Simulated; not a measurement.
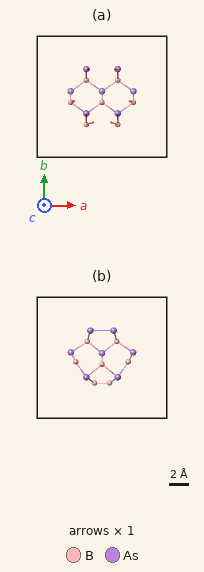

The structure of a wire of composition BAs before (top) and after (bottom) a relaxation, at one scale. The red arrows give the displacements, at their true length.

The picture is a ball-and-stick view of the 2 repeat of the cell, with the vacuum cut short, seen along the c axis.

Case: wire along [1 1 0], 14 atoms a period.

All numbers below come from an electronic-structure code, DFT PBEsol, scalar-relativistic, plane waves, PAW. (plane-wave cutoff 420 eV; k-point mesh 1 × 1 × 10; occupations gaussian; smearing width 0.05 eV; collinear spin; cell relaxed at fixed a, b, alpha, beta, gamma; force threshold 0.02 eV/Å; at most 45 steps)

Q: Summarise the run.

A: The largest moves relative to the centre of the atoms, 0.91 Å, are those of B atoms. By element the largest moves are B 0.91 Å, As 0.43 Å. Along the periodic axis the drawn cell goes c 6.743 → 6.740 Å (0.0 %). Near-neighbour distances that change, for instance: B–B 3.371 → 1.628 Å, As–As 3.371 → 2.519 Å, As–B 2.065 → 2.198 Å, As–B 2.065 → 2.001 Å. New near contacts form, among them: As–As (3.37 → 2.52 Å), B–B (3.37 → 1.63 Å). Among the angles between lasting bonds that change: B–As–B 109.5° → 81.9°, B–As–B 109.5° → 84.7°, B–As–B 109.5° → 93.8°. After 13 accepted moves (14 points after the start) the energy has fallen by 5.950 eV per cell of the calculation. The largest force component goes from 2.1 to 0.0025 eV/Å. The SCF was repeated once at an unchanged geometry on a basis and grid sized afresh for the cell, which shifted the energy by 0.1 meV per cell of the calculation at most. The program noted that the starting moments weren't kept. Cost: 9.3 min on 4 threads of Arm Neoverse V2, with other jobs on the host, peak memory 2 GiB.
